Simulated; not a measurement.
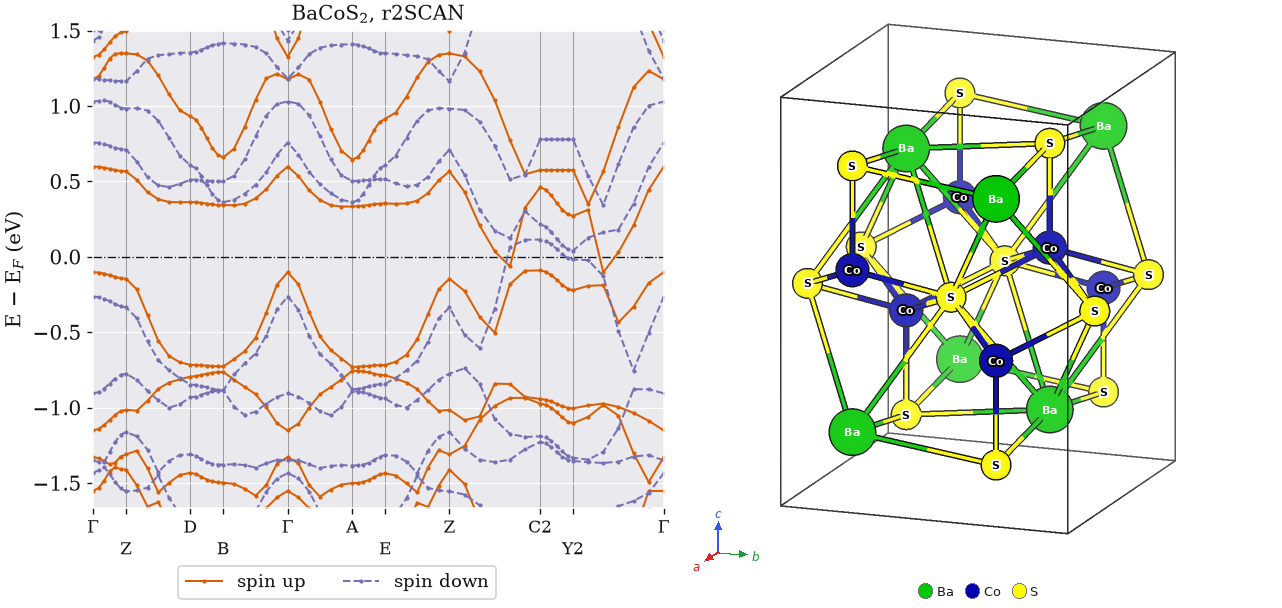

Band structure, beside the structure. Energies are counted from the Fermi level. The path runs straight from each named point to the next. The path has few k points, so lines between them are rough.

The material is BaCoS2, space group P2/c, 8 atoms in the cell, a database entry, rescaled; a = 4.55 Å, b = 8.89 Å, c = 6.41 Å, α = 90.00°, β = 134.76°, γ = 90.00°.

Computed with an electronic-structure code: DFT with r2SCAN, PAW plane waves, spin-polarised, 6×2×4 k mesh, Fermi-Dirac smearing of 0.017 eV.

**Is there a gap at the Fermi level?**

A metal: bands cross the Fermi level along this path.

**Which levels at A lie nearest to the Fermi level?**

At A the nearest levels lie 0.73 eV below and 0.33 eV above the Fermi level.

The run behind this (8 atoms in its input) took 12 min on one thread (processor not recorded). The program was a development build.
